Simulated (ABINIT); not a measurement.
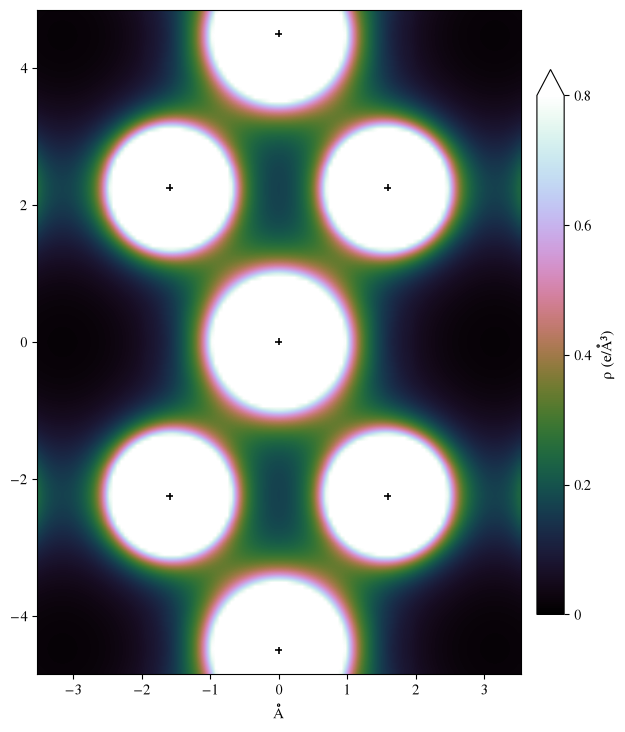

The valence electron density on a plane through atoms (crosses mark nuclei in the plane).

The calculation used Kohn-Sham DFT of a periodic cell, PBE, JTH PAW PBE v2.0 in ABINIT 10.8.3.

Candidates:
A. MnPt, a = 2.83 Å, b = 2.83 Å, c = 3.66 Å, α = 90.00°, β = 90.00°, γ = 90.00°. Space group P4/mmm; computed pressure about 3 GPa in this cell; spin-polarised.
B. Cu$_{2}$Se, a = 5.84 Å, b = 5.84 Å, c = 5.84 Å, α = 90.00°, β = 90.00°, γ = 90.00°. Space group F-43m.
C. In$_{2}$Pt, a = 6.36 Å, b = 6.36 Å, c = 6.36 Å, α = 90.00°, β = 90.00°, γ = 90.00°. Space group Fm-3m; computed pressure about 5 GPa in this cell.

**Which candidate gave the map?**

Candidate C: In$_{2}$Pt on the (110) plane of the conventional cell, which holds Pt and In. In–Pt (2.76 Å): ρ at the midpoint is about 0.35 e/Å³.

Wall times: PBE single point (2 runs, 3 atoms), 52 s to 1.9 min each; PBE band structure (2 atoms), 4.4 min. They ran on one thread of various Arm Neoverse and Intel Xeon processors. Each time covers all that its run computed. The hosts were shared with other jobs.
